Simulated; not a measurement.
**C32H: nudged elastic band (part 5 of 5)**

C32H (defect cell, 33 atoms in the cell); DFT PBE+D3(BJ), scalar-relativistic, plane waves, PAW, spin-polarised; cutoff 420 eV, 2×2×2 k-mesh, Gaussian smearing of 0.02 eV, collinear spins. The structure derives from a Materials Project entry. It belongs to a series of runs on one base structure; here: climbing-image band for the jump of H by 1.52 A.

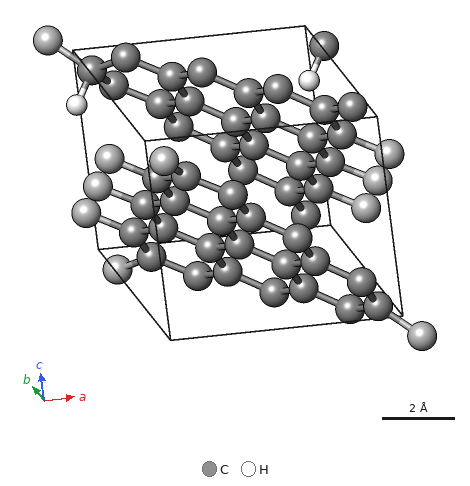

**Figure 1.** The starting structure (ball-and-stick view of the cell of the calculation, seen at an oblique angle; neighbours outside the cell are drawn fainter).

The last band as extended XYZ, continued:
```
33
Lattice="5.6710 0.0000 -3.4027 -2.8677 -4.9298 -3.3595 -2.8677 4.9298 -3.3595" Properties=species:S:1:pos:R:3:forces:R:3 image=6 energy=-8049.18134
C     0.6896    2.4639   -3.3640   -0.0074   0.0055  -0.0035
C    -0.0418   -1.2414   -6.7458   -0.0072  -0.0025  -0.0038
C     2.0891    0.0001   -7.0804    0.0044   0.0025  -0.0093
C     0.6910    0.0002   -3.3394    0.0079  -0.0019   0.0000
C    -1.4396    1.2262   -3.3619    0.0070   0.0071   0.0005
C     2.8220    1.2302   -3.3519    0.0117  -0.0019   0.0047
C     2.0814   -2.4678   -6.7557    0.0043   0.0026   0.0044
C     0.6895   -2.4637   -3.3637   -0.0061  -0.0027  -0.0051
C    -1.4395   -1.2259   -3.3618    0.0065  -0.0086   0.0026
C     2.8219   -1.2298   -3.3521    0.0117  -0.0015   0.0059
C     4.9573    0.0002   -3.3851   -0.0075   0.0005  -0.0088
C    -2.1719    0.0001   -6.7810   -0.0112   0.0011   0.0015
C    -1.4493   -3.6914   -3.4089    0.0011  -0.0020   0.0022
C    -0.0419    1.2418   -6.7462   -0.0063   0.0022  -0.0023
C     2.0814    2.4681   -6.7562    0.0025  -0.0040   0.0041
C    -1.4492    3.6916   -3.4091   -0.0007   0.0014   0.0003
C    -0.7572   -2.4701   -6.7145   -0.0020   0.0033   0.0021
C     1.3619   -1.2619   -6.7822   -0.0024   0.0097   0.0014
C    -2.1239    0.0001   -3.3871   -0.0048   0.0043  -0.0017
C     2.1115    0.0002   -3.3508    0.0013   0.0001  -0.0011
C    -0.0177    1.2314   -3.3425    0.0046   0.0019   0.0033
C     1.3751   -3.7015   -6.7251   -0.0008   0.0060   0.0055
C    -2.1570   -2.4659   -3.3863   -0.0010  -0.0010  -0.0065
C    -0.7573    2.4705   -6.7146    0.0008  -0.0050   0.0019
C    -0.0177   -1.2312   -3.3423    0.0034  -0.0002   0.0036
C     1.3751    3.7019   -6.7253   -0.0001  -0.0074   0.0050
C    -5.0294    0.0002   -6.7585    0.0007  -0.0014  -0.0040
C    -0.7568    0.0001   -6.7705    0.0042   0.0010   0.0075
C    -2.8883    1.2364   -6.7700   -0.0016  -0.0032  -0.0032
C     1.3618    1.2622   -6.7827    0.0031  -0.0112   0.0022
C    -2.1571    2.4662   -3.3868   -0.0017   0.0014  -0.0037
C    -2.8882   -1.2362   -6.7705   -0.0032   0.0035  -0.0004
H     2.0885   -0.0002   -8.1995   -0.0112   0.0003  -0.0054
```

Summary:

- outcome: converged
- highest image above the start: 1.002 eV
- highest image above the end: 1.002 eV
- electrons treated: 129
- wall time: 4.8 min (CPU time 15 min)
- peak memory: 1.6 GiB

Remarks:

The program warns: starting moments were lost or changed. Whether the highest image is a saddle point, and of what order, was not checked.

Hardware used: 4 threads of Intel Xeon at 2.6 GHz (Ice Lake). The host was shared with other jobs. The program was a development build.
